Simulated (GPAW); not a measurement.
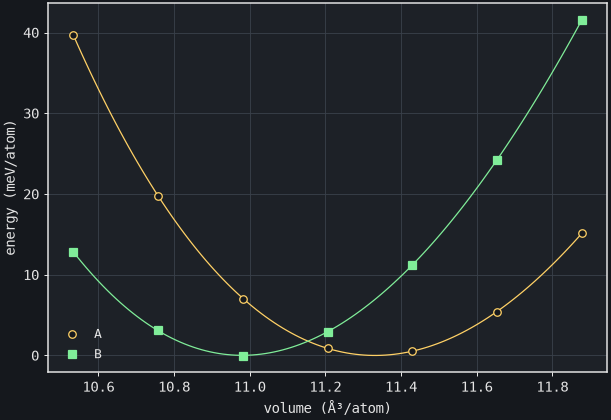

The figure compares two calculations of the energy against volume, each curve from its own zero. The first is for AlCo, space group Pm-3m (No. 221).

The cell holds 2 atoms.

How it was computed, with GPAW 26.7.0: PAW DFT in plane waves, on a grid or in atomic orbitals, collinear spins; energies at scaled volumes of the given cell, shape and fractions fixed, counted from the fit's minimum, third-order Birch-Murnaghan fit. Level: r2SCAN, collinear spin.

- k mesh: 9×9×9
- occupations: Fermi–Dirac
- smearing width: 0.05 eV
- potentials: GPAW PAW data sets (gpaw data 1.2.1)
- wave cutoff: 600 eV
- program settings: basis pw

In the second, the level changes from r2SCAN to LDA.

Which of A and B is the second calculation, and what did the change do?

Answer. B. The equilibrium volume falls from 11.33 to 10.98 Å³/atom (−3.1 %) and the bulk modulus rises from 199 to 210 GPa (+5.5 %).

For r2SCAN, limits of the calculation: the fit and the printed pressures may not fully agree, or the minimum may lie near the end of the range.

V0 and the bulk modulus come from third-order Birch–Murnaghan fits.

Wall times with 2 atoms in the input: LDA equation of state, 1.7 min on one thread of Arm Neoverse V2; r2SCAN equation of state, 7.1 min on one thread of Intel Xeon 6975P-C (Granite Rapids). This isn't a like-for-like benchmark. The hosts were shared, so the times are rough.
